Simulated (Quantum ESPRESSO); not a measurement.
Electronic-structure run, with input and output: Bi₂Se₃ (part 1 of 2)

The run: band-structure run of Bi₂Se₃ (R-3m, 5 atoms in the cell). Method and program: Kohn-Sham DFT of a periodic cell, r2SCAN, SG15 PBE 1.2, no spin polarisation (Quantum ESPRESSO 7.5).

The structure derives from an entry of the Crystallography Open Database.

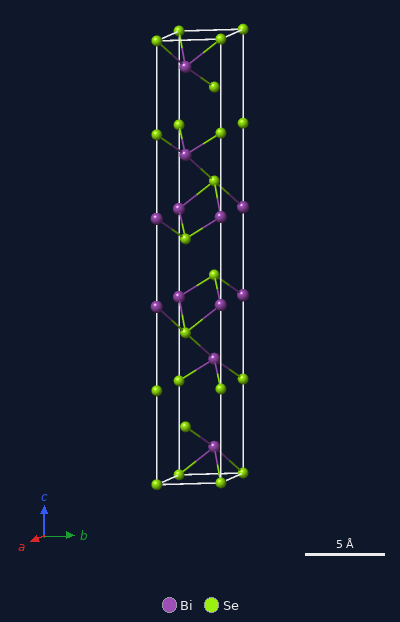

The structure (ball-and-stick view of the cell 3 times as large as that of the calculation, set on its symmetry axes, seen slightly off an axis). An atom can appear more than once, as a periodic image. Near neighbours in the periodic cell (some may lie outside the picture): Bi has 6 Se at 2.85 to 3.07 Å; Se has 3 Bi at 2.85 Å; Se has 6 Bi at 3.07 Å.

Results in brief

- outcome: converged
- space group (tolerance 0.01 Å): R-3m (166)
- electrons treated: 48
- free energy: −4453.7952 eV
- Fermi energy: 8.119 eV
- gap on the k-point mesh: 0.44 eV
- gap on the band path: 0.44 eV
- pressure: 0.84 GPa
- largest force (length of the vector): 0.129 eV/Å
- hardware: 4 threads of Intel Xeon (Granite Rapids), 128 GiB of memory available, shared host
- wall time: 21 min (CPU time 81 min)
- peak memory: 1.1 GiB

Remarks

Further notes kept with the run: potentials made for another functional; eigenvalues not converged. Points of doubt noted for this run: coarse mesh; potentials made for another functional. Spin–orbit coupling is left out, which matters for Bi.

The input
```
&CONTROL
  calculation = 'scf'
  prefix = 'pwscf'
  outdir = './tmp'
  pseudo_dir = './pseudo'
  tprnfor = .true.
  tstress = .true.
  disk_io = 'low'
/
&SYSTEM
  ibrav = 0
  celldm(1) = 8
  nat = 5
  ntyp = 2
  ecutwfc = 70
  nbnd = 33
  input_dft = 'r2scan'
  occupations = 'smearing'
  smearing = 'fd'
  degauss = 0.00367493
  nosym = .true.
/
&ELECTRONS
  conv_thr = 1d-08
  electron_maxstep = 120
  mixing_beta = 0.5
/
ATOMIC_SPECIES
Bi   208.9804 Bi_ONCV_PBE-1.2.upf
Se    78.9710 Se_ONCV_PBE-1.2.upf
CELL_PARAMETERS alat
  0.4893209583953   0.2825095870434   2.2547582210248
 -0.4893209583953   0.2825095870434   2.2547582210248
  0.0000000000000  -0.5650191741105   2.2547582210248
ATOMIC_POSITIONS crystal
Bi     0.5992000000    0.5992000000    0.5992000000
Bi     0.4008000000    0.4008000000    0.4008000000
Se     0.7883000000    0.7883000000    0.7883000000
Se     0.2117000000    0.2117000000    0.2117000000
Se     0.0000000000    0.0000000000    0.0000000000
K_POINTS automatic
4 4 4 0 0 0
```

File bands.in
```
&CONTROL
  calculation = 'bands'
  prefix = 'pwscf'
  outdir = './tmp'
  pseudo_dir = './pseudo'
  disk_io = 'low'
  verbosity = 'high'
/
&SYSTEM
  ibrav = 0
  celldm(1) = 8
  nat = 5
  ntyp = 2
  ecutwfc = 70
  nbnd = 33
  input_dft = 'r2scan'
  occupations = 'smearing'
  smearing = 'fd'
  degauss = 0.00367493
  nosym = .true.
/
&ELECTRONS
  conv_thr = 1d-08
  electron_maxstep = 120
  mixing_beta = 0.5
  diago_full_acc = .true.
  startingwfc = 'random'
/
ATOMIC_SPECIES
Bi   208.9804 Bi_ONCV_PBE-1.2.upf
Se    78.9710 Se_ONCV_PBE-1.2.upf
CELL_PARAMETERS alat
  0.4893209583953   0.2825095870434   2.2547582210248
 -0.4893209583953   0.2825095870434   2.2547582210248
  0.0000000000000  -0.5650191741105   2.2547582210248
ATOMIC_POSITIONS crystal
Bi     0.5992000000    0.5992000000    0.5992000000
Bi     0.4008000000    0.4008000000    0.4008000000
Se     0.7883000000    0.7883000000    0.7883000000
Se     0.2117000000    0.2117000000    0.2117000000
Se     0.0000000000    0.0000000000    0.0000000000
K_POINTS crystal
60
 0.0000000000  0.0000000000  0.0000000000 1
 0.0555555556  0.0000000000  0.0000000000 1
 0.1111111111  0.0000000000  0.0000000000 1
 0.1666666667  0.0000000000  0.0000000000 1
 0.2222222222  0.0000000000  0.0000000000 1
 0.2777777778  0.0000000000  0.0000000000 1
 0.3333333333  0.0000000000  0.0000000000 1
 0.3888888889  0.0000000000  0.0000000000 1
 0.4444444444  0.0000000000  0.0000000000 1
 0.5000000000  0.0000000000  0.0000000000 1
 0.5000000000  0.0354265065 -0.0354265065 1
 0.5000000000  0.0708530130 -0.0708530130 1
 0.5000000000  0.1062795195 -0.1062795195 1
 0.5000000000  0.1417060260 -0.1417060260 1
 0.5000000000  0.1771325325 -0.1771325325 1
 0.8228674675  0.5000000000  0.1771325325 1
 0.7905807207  0.5000000000  0.2094192793 1
 0.7582939740  0.5000000000  0.2417060260 1
 0.7260072272  0.5000000000  0.2739927728 1
 0.6937204805  0.5000000000  0.3062795195 1
 0.6614337337  0.5000000000  0.3385662663 1
 0.6291469870  0.5000000000  0.3708530130 1
 0.5968602402  0.5000000000  0.4031397598 1
 0.5645734935  0.5000000000  0.4354265065 1
 0.5322867467  0.5000000000  0.4677132533 1
 0.5000000000  0.5000000000  0.5000000000 1
 0.3333333333  0.3333333333  0.3333333333 1
 0.1666666667  0.1666666667  0.1666666667 1
 0.0000000000  0.0000000000  0.0000000000 1
 0.0307787515  0.0000000000 -0.0307787515 1
 0.0615575030  0.0000000000 -0.0615575030 1
 0.0923362544  0.0000000000 -0.0923362544 1
 0.1231150059  0.0000000000 -0.1231150059 1
 0.1538937574  0.0000000000 -0.1538937574 1
 0.1846725089  0.0000000000 -0.1846725089 1
 0.2154512603  0.0000000000 -0.2154512603 1
 0.2462300118  0.0000000000 -0.2462300118 1
 0.2770087633  0.0000000000 -0.2770087633 1
 0.3077875148  0.0000000000 -0.3077875148 1
 0.3385662663  0.0000000000 -0.3385662663 1
 0.6614337337  0.3385662663  0.0000000000 1
 0.6291469870  0.3708530130  0.0000000000 1
 0.5968602402  0.4031397598  0.0000000000 1
 0.5645734935  0.4354265065  0.0000000000 1
 0.5322867467  0.4677132533  0.0000000000 1
 0.5000000000  0.5000000000  0.0000000000 1
 0.6614337337  0.6614337337  0.1771325325 1
 0.6452903604  0.6452903604  0.2094192793 1
 0.6291469870  0.6291469870  0.2417060260 1
 0.6130036136  0.6130036136  0.2739927728 1
 0.5968602402  0.5968602402  0.3062795195 1
 0.5807168669  0.5807168669  0.3385662663 1
 0.5645734935  0.5645734935  0.3708530130 1
 0.5484301201  0.5484301201  0.4031397598 1
 0.5322867467  0.5322867467  0.4354265065 1
 0.5161433734  0.5161433734  0.4677132533 1
 0.5000000000  0.5000000000  0.5000000000 1
 0.5000000000  0.0000000000  0.0000000000 1
 0.6614337337  0.1692831331  0.1692831331 1
 0.8228674675  0.3385662663  0.3385662663 1
```

Command:
```bash
OMP_NUM_THREADS=1 mpirun -n 4 pw.x -nk 2 -in pw.in > pw.out
OMP_NUM_THREADS=1 mpirun -n 4 pw.x -nk 4 -in bands.in > bands.out
```

Log
```
This program is part of the open-source Quantum ESPRESSO suite
     for quantum simulation of materials; please cite
         "P. Giannozzi et al., J. Phys.:Condens. Matter 21 395502 (2009);
         "P. Giannozzi et al., J. Phys.:Condens. Matter 29 465901 (2017);
         "P. Giannozzi et al., J. Chem. Phys. 152 154105 (2020);
          URL
     in publications or presentations arising from this work. More details at

     IMPORTANT: XC functional enforced from input :
     Exchange-correlation= R2SCAN
                           (   0   0   0   0   0 497 498)
     Any further DFT definition will be discarded
     Please, verify this is what you really want

     K-points division:     npool     =       2
     Subspace diagonalization in iterative solution of the eigenvalue problem:
     a serial algorithm will be used

     --------------------
     sticks:   dense  smooth     PW     G-vecs:    dense   smooth      PW
     Min        1584    1584    467                37866    37866    6056
     Max        1585    1585    468                37867    37867    6057
     Sum        3169    3169    935                75733    75733   12113

     Using Slab Decomposition

     bravais-lattice index     =            0
     lattice parameter (alat)  =       8.0000  a.u.
     unit-cell volume          =     957.5208 (a.u.)^3
     number of atoms/cell      =            5
     number of atomic types    =            2
     number of electrons       =        48.00
     number of Kohn-Sham states=           33
     kinetic-energy cutoff     =      70.0000  Ry
     charge density cutoff     =     280.0000  Ry
     scf convergence threshold =      1.0E-08
     mixing beta               =       0.5000
     number of iterations used =            8  plain     mixing
     Exchange-correlation= R2SCAN
                           (   0   0   0   0   0 497 498)

     celldm(1)=   8.000000  celldm(2)=   0.000000  celldm(3)=   0.000000
     celldm(4)=   0.000000  celldm(5)=   0.000000  celldm(6)=   0.000000

     crystal axes: (cart. coord. in units of alat)
               a(1) = (   0.489321   0.282510   2.254758 )
               a(2) = (  -0.489321   0.282510   2.254758 )
               a(3) = (   0.000000  -0.565019   2.254758 )

     reciprocal axes: (cart. coord. in units 2 pi/alat)
               b(1) = (  1.021824  0.589950  0.147836 )
               b(2) = ( -1.021824  0.589950  0.147836 )
               b(3) = ( -0.000000 -1.179901  0.147836 )

     PseudoPot. # 1 for Bi read from file:
     Bi_ONCV_PBE-1.2.upf
     Pseudo is Norm-conserving, Zval = 15.0
     Generated using ONCVPSP code by D. R. Hamann
     Using radial grid of  602 points,  8 beta functions with:
                l(1) =   0
                l(2) =   0
                l(3) =   1
                l(4) =   1
                l(5) =   2
                l(6) =   2
                l(7) =   3
                l(8) =   3

     PseudoPot. # 2 for Se read from file:
     Se_ONCV_PBE-1.2.upf
     Pseudo is Norm-conserving, Zval =  6.0
     Generated using ONCVPSP code by D. R. Hamann
     Using radial grid of  602 points,  6 beta functions with:
                l(1) =   0
                l(2) =   0
                l(3) =   1
                l(4) =   1
                l(5) =   2
                l(6) =   2

     atomic species   valence    mass     pseudopotential
     Bi               15.00   208.98040     Bi( 1.00)
     Se                6.00    78.97100     Se( 1.00)

     No symmetry found

   Cartesian axes

     site n.     atom                  positions (alat units)
         1        Bi     tau(   1) = (   0.0000000  -0.0000000   4.0531534  )
         2        Bi     tau(   2) = (   0.0000000  -0.0000000   2.7111213  )
         3        Se     tau(   3) = (   0.0000000  -0.0000000   5.3322777  )
         4        Se     tau(   4) = (  -0.0000000  -0.0000000   1.4319969  )
         5        Se     tau(   5) = (   0.0000000   0.0000000   0.0000000  )

     number of k points=    36  Fermi-Dirac smearing, width (Ry)=  0.0037
                       cart. coord. in units 2pi/alat
        k(    1) = (   0.0000000   0.0000000   0.0000000), wk =   0.0312500
        k(    2) = (  -0.0000000  -0.2949752   0.0369589), wk =   0.0625000
        k(    3) = (   0.0000000   0.5899505  -0.0739178), wk =   0.0312500
        k(    4) = (  -0.2554561   0.1474876   0.0369589), wk =   0.0625000
        k(    5) = (  -0.2554561  -0.1474876   0.0739178), wk =   0.0625000
        k(    6) = (  -0.2554561   0.7374381  -0.0369589), wk =   0.0625000
        k(    7) = (  -0.2554561   0.4424629   0.0000000), wk =   0.0625000
        k(    8) = (   0.5109121  -0.2949752  -0.0739178), wk =   0.0312500
        k(    9) = (   0.5109121  -0.5899505  -0.0369589), wk =   0.0625000
        k(   10) = (   0.5109121   0.2949752  -0.1478355), wk =   0.0312500
        k(   11) = (   0.2554561   0.1474876   0.0369589), wk =   0.0625000
        k(   12) = (   0.2554561  -0.1474876   0.0739178), wk =   0.0625000
        k(   13) = (   0.2554561   0.7374381  -0.0369589), wk =   0.0625000
        k(   14) = (   0.2554561   0.4424629   0.0000000), wk =   0.0625000
        k(   15) = (   0.0000000   0.2949752   0.0739178), wk =   0.0625000
        k(   16) = (  -0.0000000   0.0000000   0.1108766), wk =   0.0625000
        k(   17) = (   0.0000000   0.8849257   0.0000000), wk =   0.0625000
        k(   18) = (   0.0000000   0.5899505   0.0369589), wk =   0.0625000
        k(   19) = (   0.7663682  -0.1474876  -0.0369589), wk =   0.0625000
        k(   20) = (   0.7663682  -0.4424629  -0.0000000), wk =   0.0625000
        k(   21) = (   0.7663682   0.4424629  -0.1108766), wk =   0.0625000
        k(   22) = (   0.7663682   0.1474876  -0.0739178), wk =   0.0625000
        k(   23) = (   0.5109121   0.0000000   0.0000000), wk =   0.0625000
        k(   24) = (   0.5109121  -0.2949752   0.0369589), wk =   0.0625000
        k(   25) = (   0.5109121   0.5899505  -0.0739178), wk =   0.0625000
        k(   26) = (   0.5109121   0.2949752  -0.0369589), wk =   0.0625000
        k(   27) = (  -0.5109121  -0.2949752  -0.0739178), wk =   0.0312500
        k(   28) = (  -0.5109121  -0.5899505  -0.0369589), wk =   0.0625000
        k(   29) = (  -0.5109121   0.2949752  -0.1478355), wk =   0.0312500
        k(   30) = (  -0.7663682  -0.1474876  -0.0369589), wk =   0.0625000
        k(   31) = (  -0.7663682  -0.4424629  -0.0000000), wk =   0.0625000
        k(   32) = (  -0.7663682   0.4424629  -0.1108766), wk =   0.0625000
        k(   33) = (  -0.7663682   0.1474876  -0.0739178), wk =   0.0625000
        k(   34) = (   0.0000000  -0.5899505  -0.1478355), wk =   0.0312500
        k(   35) = (  -0.0000000  -0.8849257  -0.1108766), wk =   0.0625000
        k(   36) = (   0.0000000   0.0000000  -0.2217533), wk =   0.0312500

     Dense  grid:    75733 G-vectors     FFT dimensions: ( 100, 100, 100)

     WARNING: libxc functional with ID  497 depends
      on external parameters: check the user_guide of
      QE if you need to modify them or to check their
      default values.

     WARNING: libxc functional with ID  498 depends
      on external parameters: check the user_guide of
      QE if you need to modify them or to check their
      default values.

     Initial potential from superposition of free atoms

     starting charge      47.7938, renormalised to      48.0000
     Starting wfcs are random

     Self-consistent Calculation

     iteration #  1     ecut=    70.00 Ry     beta= 0.50
     Davidson diagonalization with overlap
     ethr =  1.00E-02,  avg # of iterations =  9.6

     total energy              =    -327.03149993 Ry
     estimated scf accuracy    <      31.03970585 Ry

     iteration #  2     ecut=    70.00 Ry     beta= 0.50
     Davidson diagonalization with overlap
     ethr =  1.00E-02,  avg # of iterations =  1.0

     total energy              =    -326.79825627 Ry
     estimated scf accuracy    <      10.49420186 Ry

     iteration #  3     ecut=    70.00 Ry     beta= 0.50
     Davidson diagonalization with overlap
     ethr =  1.00E-02,  avg # of iterations =  2.7

     total energy              =    -324.52954609 Ry
     estimated scf accuracy    <      23.96351657 Ry

     iteration #  4     ecut=    70.00 Ry     beta= 0.50
     Davidson diagonalization with overlap
     ethr =  1.00E-02,  avg # of iterations =  2.0

     total energy              =    -327.31102268 Ry
     estimated scf accuracy    <       0.38685127 Ry

     iteration #  5     ecut=    70.00 Ry     beta= 0.50
     Davidson diagonalization with overlap
     ethr =  8.06E-04,  avg # of iterations =  2.8

     total energy              =    -327.34513750 Ry
     estimated scf accuracy    <       0.03288965 Ry

     iteration #  6     ecut=    70.00 Ry     beta= 0.50
     Davidson diagonalization with overlap
     ethr =  6.85E-05,  avg # of iterations =  5.2

     total energy              =    -327.34747009 Ry
     estimated scf accuracy    <       0.00389414 Ry

     iteration #  7     ecut=    70.00 Ry     beta= 0.50
     Davidson diagonalization with overlap
     ethr =  8.11E-06,  avg # of iterations =  3.1

     total energy              =    -327.34781246 Ry
     estimated scf accuracy    <       0.00058544 Ry

     iteration #  8     ecut=    70.00 Ry     beta= 0.50
     Davidson diagonalization with overlap
     ethr =  1.22E-06,  avg # of iterations =  3.2

     total energy              =    -327.34785139 Ry
     estimated scf accuracy    <       0.00027433 Ry

     iteration #  9     ecut=    70.00 Ry     beta= 0.50
     Davidson diagonalization with overlap
     ethr =  5.72E-07,  avg # of iterations =  2.0

     total energy              =    -327.34790252 Ry
     estimated scf accuracy    <       0.00002935 Ry

     iteration # 10     ecut=    70.00 Ry     beta= 0.50
     Davidson diagonalization with overlap
     ethr =  6.11E-08,  avg # of iterations =  1.4

     total energy              =    -327.34790771 Ry
     estimated scf accuracy    <       0.00000397 Ry

     iteration # 11     ecut=    70.00 Ry     beta= 0.50
     Davidson diagonalization with overlap
     ethr =  8.27E-09,  avg # of iterations =  2.0

     total energy              =    -327.34790830 Ry
     estimated scf accuracy    <       0.00000020 Ry

     iteration # 12     ecut=    70.00 Ry     beta= 0.50
     Davidson diagonalization with overlap
     ethr =  4.17E-10,  avg # of iterations =  2.0

     total energy              =    -327.34790833 Ry
     estimated scf accuracy    <       0.00000007 Ry

     iteration # 13     ecut=    70.00 Ry     beta= 0.50
     Davidson diagonalization with overlap
     ethr =  1.45E-10,  avg # of iterations =  1.0

     total energy              =    -327.34790833 Ry
     estimated scf accuracy    <       0.00000002 Ry

     iteration # 14     ecut=    70.00 Ry     beta= 0.50
     Davidson diagonalization with overlap
     ethr =  4.46E-11,  avg # of iterations =  1.0

     End of self-consistent calculation

          k = 0.0000 0.0000 0.0000 (  9493 PWs)   bands (ev):

   -14.9591 -14.9591 -14.9563 -14.9563 -14.9341 -14.9312 -14.9259 -14.9259
   -14.9224 -14.9224  -7.1973  -6.4662  -5.4571  -2.1414  -1.3700   5.6702
     5.7244   5.9535   5.9535   5.9729   5.9729   6.7282   6.7282   7.9004
     8.3359   9.3815   9.3815  10.2350  10.7376  10.7376  14.4048  15.4877
    15.5208

          k =-0.0000-0.2950 0.0370 (  9486 PWs)   bands (ev):

   -14.9734 -14.9679 -14.9479 -14.9452 -14.9346 -14.9302 -14.9235 -14.9232
   -14.9199 -14.9197  -6.6162  -5.9850  -5.1440  -2.6273  -2.0280   3.6893
     4.1979   4.6775   4.9490   5.4697   6.0300   6.6680   6.7689   7.3453
     9.3086  10.0055  10.2065  10.8793  11.2125  12.2287  13.0724  14.7375
    15.8171

          k = 0.0000 0.5900-0.0739 (  9470 PWs)   bands (ev):
```
